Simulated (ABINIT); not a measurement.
Run report: Ta$_{2}$C, optical-spectrum calculation (part 1 of 2)

Ta$_{2}$C (3 atoms in the cell), computed with Kohn-Sham DFT of a periodic cell, LDA, PseudoDojo NC SR LDA v0.4.1 standard, no spin polarisation (ABINIT 10.8.3).

The structure derives from an entry of the Crystallography Open Database.

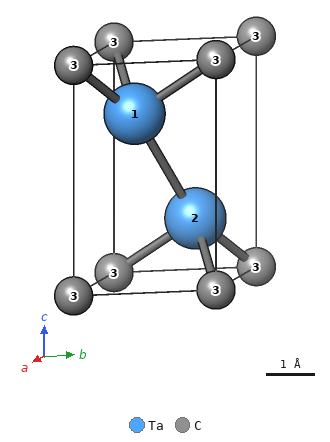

Figure 1. The structure (ball-and-stick view of the cell of the calculation, seen slightly off an axis; atoms are numbered from 1 in the order of the input). An atom can appear more than once, as a periodic image. Near neighbours in the periodic cell (some may lie outside the picture): Ta has 3 C at 2.18 Å and 12 Ta at 3.04 to 3.11 Å; C has 6 Ta at 2.18 Å.

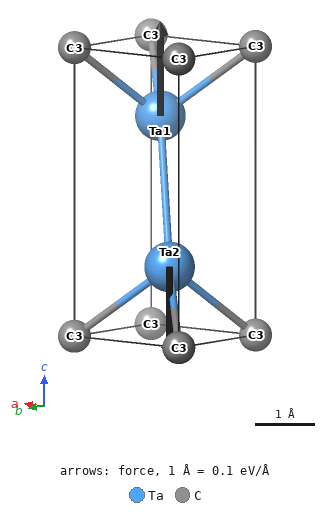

Figure 2. Forces on the atoms as black arrows (ball-and-stick view of the cell of the calculation, seen at an oblique angle; atoms are numbered from 1 in the order of the input). The largest act on Ta1, Ta2 (0.16 eV/Å). The geometry is not a stationary point of this energy.

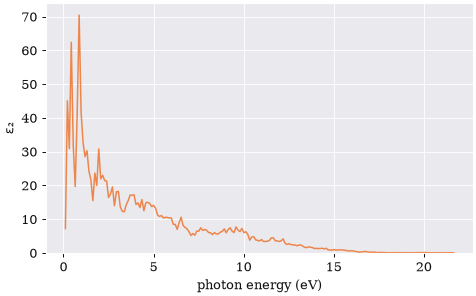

Figure 3. Imaginary part of the dielectric function (first component that the program prints). The highest peak, 70.4, lies at 0.87 eV.

The input that produced these results follows, with the program's output.

**Input file**
```
# Datasets
ndtset 3

# Pseudopotentials
pp_dirpath "./"
pseudos "Ta.upf, C.upf"

# Structure
acell 5.8693003705 5.8693003705 9.3473413028
rprim
     1.0000000000     0.0000000000     0.0000000000
    -0.5000000000     0.8660254038     0.0000000000
     0.0000000000     0.0000000000     1.0000000000
ntypat 2
znucl 73 6
natom 3
typat 1 1 2
xred
            2/3            1/3   0.7479900000
            1/3            2/3   0.2520100000
            0.0            0.0            0.0

# Plane-wave basis
ecut 31.0

# k points
ngkpt 12 12 8
nshiftk 1
shiftk 0.0 0.0 0.5
istwfk *1

# Exchange and correlation
ixc 7

# Bands and occupations
occopt 3
tsmear 0.00183747

# SCF cycle
nstep 80

# Output
iomode 3
prteig 0
prtebands 0

# Dataset 1: ground state
nband1 19
tolvrs1 1.0e-12
prtden1 1
prtwf1 0
kptopt1 1

# Dataset 2: empty bands at fixed density
iscf2 -3
getden2 1
nband2 25
nbdbuf2 4
tolwfr2 1.0e-12
nstep2 120
prtden2 0
kptopt2 1

# Dataset 3: wave functions and velocity matrix elements in the full zone
optdriver3 8
wfk_task3 "wfk_optics_fullbz"
getwfk3 2
nband3 21
kptopt3 1
prtevk3 1
inclvkb3 2
```

**File optic.abi**
```
&FILES
 ddkfile_1 = 'runo_DS3_1_EVK.nc',
 ddkfile_2 = 'runo_DS3_2_EVK.nc',
 ddkfile_3 = 'runo_DS3_3_EVK.nc',
 wfkfile = 'runo_DS3_WFK.nc'
/
&PARAMETERS
 broadening = 0.001837,
 domega = 0.002,
 maxomega = 0.8,
 scissor = 0.000000,
 tolerance = 0.002
/
&COMPUTATIONS
 num_lin_comp = 2,
 lin_comp = 11,33,
 num_nonlin_comp = 0
/
```

Command:
```bash
abinit run.abi > log 2>&1
optic optic.abi > optic.log 2>&1
```

**The program's output**
```
.Version 10.8.3 of ABINIT
 DATASET    1 : space group P-3 m 1 (#164); Bravais hP (primitive hexag.)
================================================================================
 Values of the parameters that define the memory need for DATASET  1.
     intxc =       0    ionmov =       0      iscf =       7    lmnmax =       8
     lnmax =       8     mgfft =      48  mpssoang =       4    mqgrid =    3001
     natom =       3  nloc_mem =       1    nspden =       1   nspinor =       1
    nsppol =       1      nsym =      12    n1xccc =    2501    ntypat =       2
    occopt =       3   xclevel =       1
       mpw =        2328          nfft =       43200          nkpt =         124
================================================================================
================================================================================

 DATASET    2 : space group P-3 m 1 (#164); Bravais hP (primitive hexag.)
================================================================================
 Values of the parameters that define the memory need for DATASET  2.
     intxc =       0    ionmov =       0      iscf =      -3    lmnmax =       8
     lnmax =       8     mgfft =      48  mpssoang =       4    mqgrid =    3001
     natom =       3  nloc_mem =       1    nspden =       1   nspinor =       1
    nsppol =       1      nsym =      12    n1xccc =    2501    ntypat =       2
    occopt =       3   xclevel =       1
       mpw =        2328          nfft =       43200          nkpt =         124
================================================================================
================================================================================

 DATASET    3 : space group P-3 m 1 (#164); Bravais hP (primitive hexag.)
================================================================================
 Values of the parameters that define the memory need for DATASET  3.
     intxc =       0    ionmov =       0      iscf =       7    lmnmax =       8
     lnmax =       8     mgfft =      48  mpssoang =       4    mqgrid =    3001
     natom =       3  nloc_mem =       1    nspden =       1   nspinor =       1
    nsppol =       1      nsym =      12    n1xccc =    2501    ntypat =       2
    occopt =       3   xclevel =       1
       mpw =        2328          nfft =       43200          nkpt =         124
================================================================================
================================================================================

--------------------------------------------------------------------------------
------------- Echo of variables that govern the present computation ------------
--------------------------------------------------------------------------------
 -outvars: echo values of preprocessed input variables --------
            acell      5.8693003705E+00  5.8693003705E+00  9.3473413028E+00 Bohr
              amu      1.80947900E+02  1.20110000E+01
             ecut      3.10000000E+01 Hartree
           getden1          0
           getden2          1
           getden3          0
           getwfk1          0
           getwfk2          0
           getwfk3          2
             iscf1          7
             iscf2         -3
             iscf3          7
              ixc           7
           jdtset        1    2    3
                       outvar_i_n : Printing only first  50 k-points.
         kptrlatt       12    0    0      0   12    0      0    0    8
          kptrlen      7.04316044E+01
            natom           3
            nband1         19
            nband2         25
            nband3         21
           nbdbuf1          0
           nbdbuf2          4
           nbdbuf3          0
           ndtset           3
            ngfft          30      30      48
             nkpt         124
            nstep1         80
            nstep2        120
            nstep3         80
             nsym          12
           ntypat           2
                       prtocc : prtvol=0, do not print more k-points.
                       prtocc : prtvol=0, do not print more k-points.
                       prtocc : prtvol=0, do not print more k-points.
           occopt           3
        optdriver1          0
        optdriver2          0
        optdriver3          8
           prtden1          1
           prtden2          0
           prtden3          1
        prtebands           0
           prteig           0
           prtevk1          0
           prtevk2          0
           prtevk3          1
            prtwf1          0
            prtwf2          1
            prtwf3          1
            rprim      1.0000000000E+00  0.0000000000E+00  0.0000000000E+00
                      -5.0000000000E-01  8.6602540380E-01  0.0000000000E+00
                       0.0000000000E+00  0.0000000000E+00  1.0000000000E+00
           shiftk      0.00000000E+00  0.00000000E+00  5.00000000E-01
          spgroup         164
           tolvrs1     1.00000000E-12
           tolvrs2     0.00000000E+00
           tolvrs3     0.00000000E+00
           tolwfr1     0.00000000E+00
           tolwfr2     1.00000000E-12
           tolwfr3     0.00000000E+00
           tsmear      1.83747000E-03 Hartree
            typat      1  1  2
         wfk_task1          0
         wfk_task2          0
         wfk_task3          7
                       outvars : Printing only first  50 k-points.
           xangst      1.5529499990E+00  8.9659609995E-01  3.6998577335E+00
                       5.1191099772E-18  1.7931921999E+00  1.2465422631E+00
                       0.0000000000E+00  0.0000000000E+00  0.0000000000E+00
            xcart      2.9346501852E+00  1.6943210745E+00  6.9917178211E+00
                       9.6737158654E-18  3.3886421489E+00  2.3556234817E+00
                       0.0000000000E+00  0.0000000000E+00  0.0000000000E+00
             xred      6.6666666667E-01  3.3333333333E-01  7.4799000000E-01
                       3.3333333333E-01  6.6666666667E-01  2.5201000000E-01
                       0.0000000000E+00  0.0000000000E+00  0.0000000000E+00
            znucl       73.00000    6.00000

================================================================================

 chkinp: Checking input parameters for consistency, jdtset=   1.

 chkinp: Checking input parameters for consistency, jdtset=   2.

 chkinp: Checking input parameters for consistency, jdtset=   3.

================================================================================
== DATASET  1 ==================================================================

--- !DatasetInfo
iteration_state: {dtset: 1, }
dimensions: {natom: 3, nkpt: 124, mband: 19, nsppol: 1, nspinor: 1, nspden: 1, mpw: 2328, }
cutoff_energies: {ecut:  31.0, pawecutdg:  -1.0, }
electrons: {nelect:   3.00000000E+01, charge:   0.00000000E+00, occopt:   3.00000000E+00, tsmear:   1.83747000E-03, }
meta: {optdriver: 0, ionmov: 0, optcell: 0, iscf: 7, paral_kgb: 0, }
...

 Exchange-correlation functional for the present dataset will be:
  LDA: Perdew-Wang 92 LSD fit to Ceperley-Alder data - ixc=7
  J.P.Perdew and Y.Wang, PRB 45, 13244 (1992)

 Real(R)+Recip(G) space primitive vectors, cartesian coordinates (Bohr,Bohr^-1):
 R(1)=  5.8693004  0.0000000  0.0000000  G(1)=  0.1703781  0.0983678  0.0000000
 R(2)= -2.9346502  5.0829632  0.0000000  G(2)=  0.0000000  0.1967356  0.0000000
 R(3)=  0.0000000  0.0000000  9.3473413  G(3)=  0.0000000  0.0000000  0.1069823
 Unit cell volume ucvol=  2.7886333E+02 bohr^3
 Angles (23,13,12)=  9.00000000E+01  9.00000000E+01  1.20000000E+02 degrees

 getcut: wavevector=  0.0000  0.0000  0.0000  ngfft=  30  30  48
         ecut(hartree)=     31.000   => boxcut(ratio)=   2.04085

--- Pseudopotential description ------------------------------------------------
- pspini: atom type   1  psp file is ./Ta.upf
  73.00000  13.00000  180309                  znucl, zion, pspdat
12 -1012 3 -1 1432                            pspcod,pspxc,lmax,lloc,mmax
     nproj     2     2     2     2

- pspini: atom type   2  psp file is ./C.upf
   6.00000   4.00000  180309                  znucl, zion, pspdat
12 -1012 1 -1 1234                            pspcod,pspxc,lmax,lloc,mmax
     nproj     2     2     0     0

   1.42970263E+03                                ecore*ucvol(ha*bohr**3)
--------------------------------------------------------------------------------

================================================================================

--- !BeginCycle
iteration_state: {dtset: 1, }
solver: {iscf: 7, nstep: 80, nline: 4, wfoptalg: 0, }
tolerances: {tolvrs: 1.00E-12, }
...

     iter   Etot(hartree)      deltaE(h)  residm     vres2
 ETOT  1  -136.17589503721    -1.362E+02 1.228E-01 9.921E+02
 ETOT  2  -136.21764771895    -4.175E-02 3.635E-02 1.089E+03
 ETOT  3  -136.43031266164    -2.127E-01 7.993E-03 4.551E+00
 ETOT  4  -136.43116919247    -8.565E-04 5.753E-03 3.746E-02
 ETOT  5  -136.43117345938    -4.267E-06 2.007E-03 2.119E-02
 ETOT  6  -136.43118063056    -7.171E-06 2.374E-03 3.777E-04
 ETOT  7  -136.43118068533    -5.476E-08 1.684E-03 3.436E-07
 ETOT  8  -136.43118068549    -1.616E-10 2.851E-03 8.363E-07
 ETOT  9  -136.43118068569    -2.010E-10 1.582E-03 3.062E-09
 ETOT 10  -136.43118068569    -3.411E-12 1.334E-03 1.246E-11
 ETOT 11  -136.43118068569     5.116E-13 1.722E-03 2.142E-12
 ETOT 12  -136.43118068569     3.695E-13 1.006E-03 3.617E-14

 At SCF step   12       vres2   =  3.62E-14 < tolvrs=  1.00E-12 =>converged.

 Cartesian components of stress tensor (hartree/bohr^3)
  sigma(1 1)=  3.47698431E-04  sigma(3 2)=  0.00000000E+00
  sigma(2 2)=  3.47698431E-04  sigma(3 1)=  0.00000000E+00
  sigma(3 3)=  3.71943574E-04  sigma(2 1)=  0.00000000E+00
```
